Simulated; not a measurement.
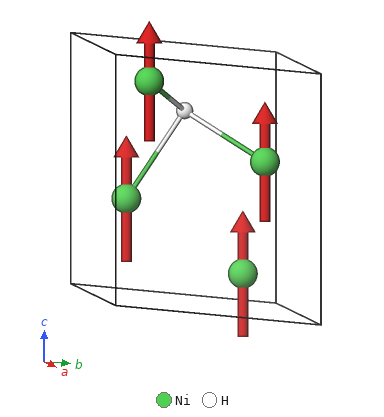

The image is a ball-and-stick drawing of a crystal, viewed slightly off an axis. The lines enclose the cell (the run's own, in a reduced setting); boundary atoms appear with their images. Arrows are the site magnetic moments above 0.25 μB (those induced on non-metal atoms are left out); longer means larger, and red and blue are up and down (without spin-orbit coupling the axis itself is arbitrary).

This is the state reached for Ni4H. The calculation used DFT PBE, scalar-relativistic, plane waves, PAW, with a basis cut at 420 eV, k-points about 0.21 Å⁻¹ apart, Gaussian smearing of 0.1 eV, collinear spins.

Q: What do the arrows say about the order?

A: Ferromagnetic (within this cell). Site moments: 4 Ni +0.4 to +0.6 μB. The net spin moment of the whole cell is 1.9 μB.

Origin of the cell: a structure based on an entry of the Materials Project. This is the structure after a relaxation with DFT PBE, scalar-relativistic, plane waves, PAW.

Cost: the PBE cell relaxation behind this (5 atoms in its input) needed 2.9 min (wall time) on 2 threads of AMD EPYC 9R14 (Zen 4), with a peak memory of 1.4 GiB. The host was shared, and the program was a development build.
